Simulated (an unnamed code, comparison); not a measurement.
System: BiBr, space group C2/m (No. 12).

Method: density functional and related methods for the ideal system with static nuclei, beside a published experiment (unnamed code).

- method: LDA
- wave cutoff: 420 eV
- k mesh: 10x10x2

The measurement: quoted from earlier crystal structure work; bulk crystal.

What does the calculation give for the comparison of calculated and measured values of the lattice constant? The cases: a; b; c.

The mean deviation, computed less measured, is −0.18 Å and the mean absolute deviation 0.18 Å; every computed value is too low. The largest miss is that of c: 19.68 computed against 20.06 Å measured. The values, computed (measured): a 13.05 (13.06); b 4.19 (4.34); c 19.68 (20.06).

```tsv
value	computed lattice constant (Å)	measured
a	13.05	13.06
b	4.19	4.34
c	19.68	20.06
```

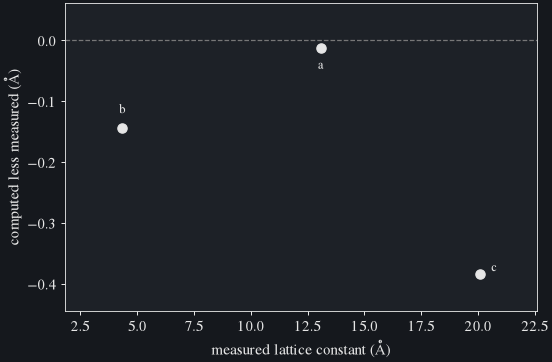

The deviations are plotted against the measured values.

Caveats: measured value quoted from an earlier experiment; about the measurement of a: literature value quoted from earlier structure work; temperature not stated; same cell edge in the same C2/m setting; static computed cell against a measured one of unstated temperature; about the measurement of b: literature value quoted from earlier structure work; temperature not stated; same cell edge along the chains in the same C2/m setting; static against measured cell; about the measurement of c: literature value quoted from earlier structure work; temperature not stated; same two-layer stacking repeat in the same C2/m setting; static against measured cell.

Notes kept with the whole set of runs made for this paper; some concern runs or levels that aren't shown here:
- Gaps are listed without sign. In a narrow-gap compound of elements this heavy, spin-orbit coupling can close the PBE gap and reopen it inverted, so a small PBE+SOC gap may stand for inverted bands; no parity analysis was made, and no spin-orbit shift is carried over from PBE.
- Levels not marked +SOC leave out spin-orbit coupling, which matters for the bands of elements this heavy.
- Cells, moduli and phonons were computed without spin-orbit coupling.
- Plain PBE (with or without D3, U or spin-orbit coupling) is not among the levels shown.

Timing: 4 of the runs behind this (unnamed code; inputs of 16 atoms) took 3.1 s to 6.4 min of wall time each, on 8 threads of Arm Neoverse V1 or Intel Xeon Platinum 8488C (Sapphire Rapids). Of these: LDA single point, 3.1 s; LDA cell relaxation, 3.4 min. Launch command: `dft run input.yaml --threads 8 --pin off --max-ram 22528MiB --backend cpu --events-out ev --progress --plain --runs-dir out`. This isn't a like-for-like benchmark. The hosts were shared, and the unnamed code was a development build.
